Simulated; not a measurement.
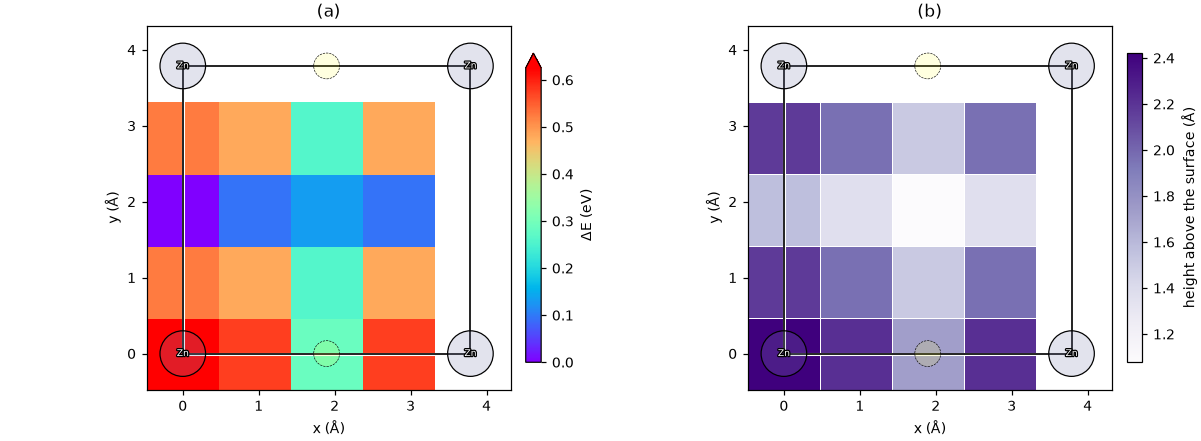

Zn on a ZnS(100) slab cut from the F-43m phase (6 atoms of substrate and one adsorbate in a 1 × 1 cell). One Zn atom a 1 × 1 cell is placed over a mesh of places on the rigid (1 0 0) surface, and only its height is relaxed. Places are given modulo a cell vector. The map is drawn in real space over the plane of the surface. The grid has 4 × 4 points. All energies are given in eV relative to the lowest grid point. With one adsorbate in each 1 × 1 cell, its nearest image is 3.8 Å away, so neighbouring adsorbates interact. All numbers below come from DFT PBEsol, scalar-relativistic, plane waves, PAW.

Panel (a) is the energy; panel (b) is the computed height above the surface, in Å.

The picture shows one coloured cell a grid point, labelled circles for the atoms of the top layer and small ones for the second layer, the outline of one cell of the plane, one colour for all values above the top of the scale.

### How does the height above the surface vary over the map, and what is it at the lowest grid point?

It runs from 1.08 Å at a fourfold hollow over a third-layer Zn atom, (2/4, 2/4) of the cell vectors to 2.42 Å at the top site over a surface Zn atom, (0/4, 0/4) of the cell vectors. At the lowest grid point, a bridge site between two Zn atoms, (0/4, 2/4) of the cell vectors, it is 1.57 Å.
